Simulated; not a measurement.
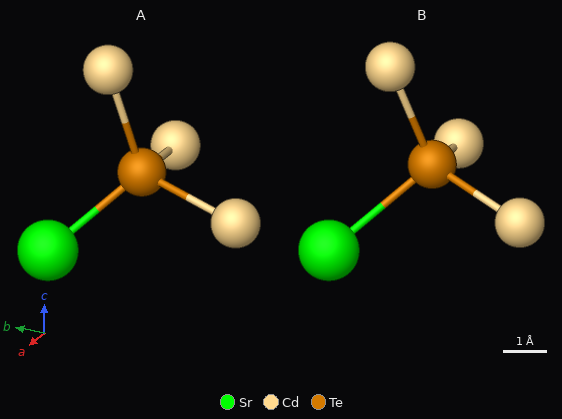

Two geometries of a defect cell of composition SrCd15Te16, drawn at one scale. One is the start of a relaxation, the other its converged end. A ball-and-stick model of the atoms within 4.2 Å of the atom that moves most (axes of the conventional cell (2 times the calculation's cell) (origin shifted)), seen from a free direction. Lengths and directions refer to the drawn axes.

Level of theory: DFT PBE, scalar-relativistic, plane waves, PAW. Settings: plane-wave cutoff 420 eV; k-point mesh 2 × 2 × 2; occupations gaussian; smearing width 0.01 eV; mesh shifted by (0.5, 0.5, 0.5); no spin polarisation; atoms relaxed in a fixed cell; force threshold 0.025 eV/Å; at most 45 steps.

Q: Which geometry has the lower energy?

A: Structure B is the relaxed one. Case: Sr on a Cd site (a), charge +0, atoms relaxed at the host's cell. Over 3 geometry steps the energy falls by 0.979 eV per cell of the calculation. Largest force component: 1.1 eV/Å at the start, 0.0099 eV/Å at the end. The largest moves, 0.29 Å, are those of Te atoms. By element the largest moves are Te 0.29 Å, Cd 0.08 Å. Sr stays in place. The cell doesn't change. Some distances before and after: Sr–Te 2.866 → 3.151 Å, Cd–Te 2.866 → 2.842 Å. Bond angles that change, for instance: Sr–Te–Cd 109.5° → 105.0°, Cd–Te–Cd 109.5° → 113.6°.

The PBE relaxation behind this (32 atoms in its input) took 4.1 min on 4 threads of Intel Xeon at 2.5 GHz (Skylake/Cascade Lake), with a peak memory of 3.8 GiB. Launch command: `dft run input.yaml --threads 4 --pin off --max-ram 10240MiB --backend cpu --events-out ev --progress --plain --runs-dir out`. The machine was shared, so the time is rough. The program was a development build.
